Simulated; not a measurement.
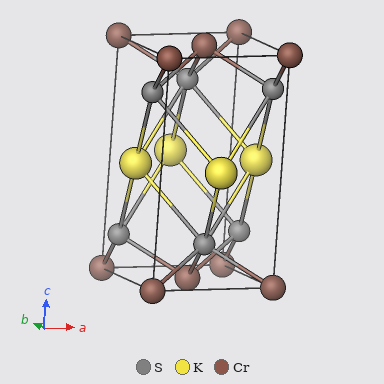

A ball-and-stick rendering, viewed slightly off an axis. The cell (the run's own, in a reduced setting) is drawn as a box.

```cif
data_structure
_symmetry_space_group_name_H-M 'P 1'
_symmetry_Int_Tables_number 1
_cell_length_a 3.6589
_cell_length_b 6.3375
_cell_length_c 7.4394
_cell_angle_alpha 106.497
_cell_angle_beta 90.000
_cell_angle_gamma 90.000
_cell_volume 165.41
loop_
_atom_site_label
_atom_site_type_symbol
_atom_site_fract_x
_atom_site_fract_y
_atom_site_fract_z
_atom_site_occupancy
S1 S 0.00000 0.72400 0.17200 1
S2 S 0.50000 0.22400 0.17200 1
S3 S 0.50000 0.77600 0.82800 1
S4 S 0.00000 0.27600 0.82800 1
K1 K 0.50000 0.00000 0.50000 1
K2 K 0.00000 0.50000 0.50000 1
Cr1 Cr 0.00000 0.00000 0.00000 1
Cr2 Cr 0.50000 0.50000 0.00000 1
```

Electronic-structure method: unnamed code, DFT, PAW plane waves, r2SCAN. Parameters: a cutoff energy of 500 eV, k-points about 0.34 Å⁻¹ apart, Fermi-Dirac smearing of 0.1 eV, collinear spins.

**What magnetic order and moments does the run give?**

In the lowest state found: ferromagnetic (within this cell). Site moments: 2 Cr +2.8 μB. The net spin moment of the whole cell is 6.0 μB, including what lies between the atoms and on sites without an arrow.

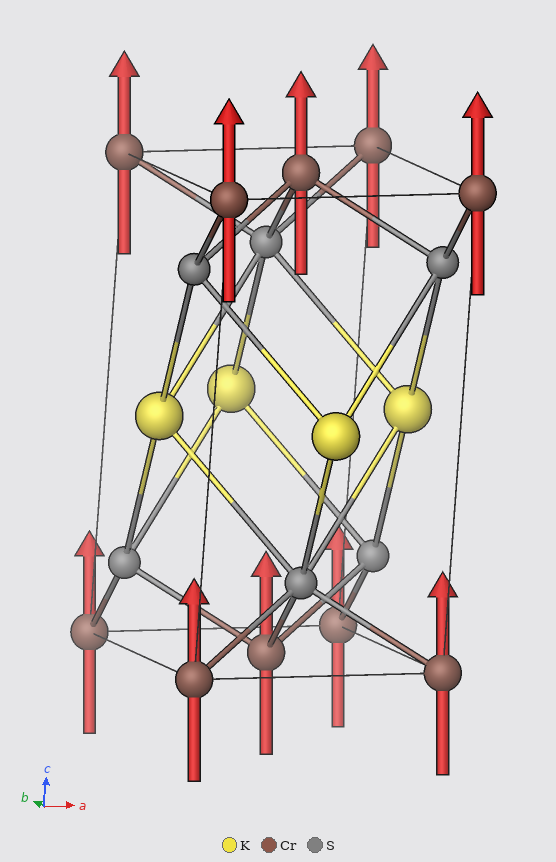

Arrows are the site magnetic moments above 0.25 μB (those induced on non-metal atoms are left out); longer means larger, and red and blue are up and down (without spin-orbit coupling the axis itself is arbitrary).

Note that this is a structure as deposited in the Crystallography Open Database, scaled to 103.4 % of the listed volume, and that it hasn't been relaxed. A calculation with the program used it as input.

Cost: the run behind this (8 atoms in its input) took 3.1 min (wall time) on one thread (processor not recorded). The program was a development build.
